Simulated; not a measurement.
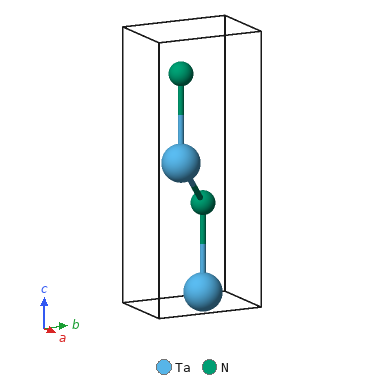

System: TaN, space group P6_3mc (No. 186). The picture shows the conventional cell.

The cell holds 4 atoms.

Computed with an electronic-structure code: volume and cell lengths of one structure relaxed by several density functionals; plane waves with PAW datasets, Γ-centred k mesh. All runs: no spin polarisation.

- occupations: Gaussian
- smearing width: 0.1 eV

The space group named is that of the starting cell.

Describe the result: the volume by functional. The cases: PBE+D3(BJ); LDA; PBE.

LDA gives 12.534 Å³/atom, PBE+D3(BJ) 12.866 Å³/atom and PBE 13.131 Å³/atom.

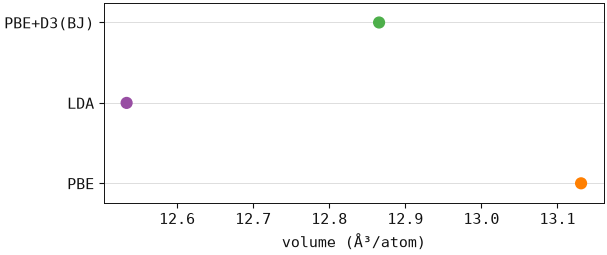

Cost: 3 of the runs behind this (inputs of 4 atoms) took 42 to 50 s of wall time each, on 1 to 2 threads of AMD EPYC 9R45 (Zen 5) or Arm Neoverse V1. The hosts were shared, so the times are rough. The program was a development build.
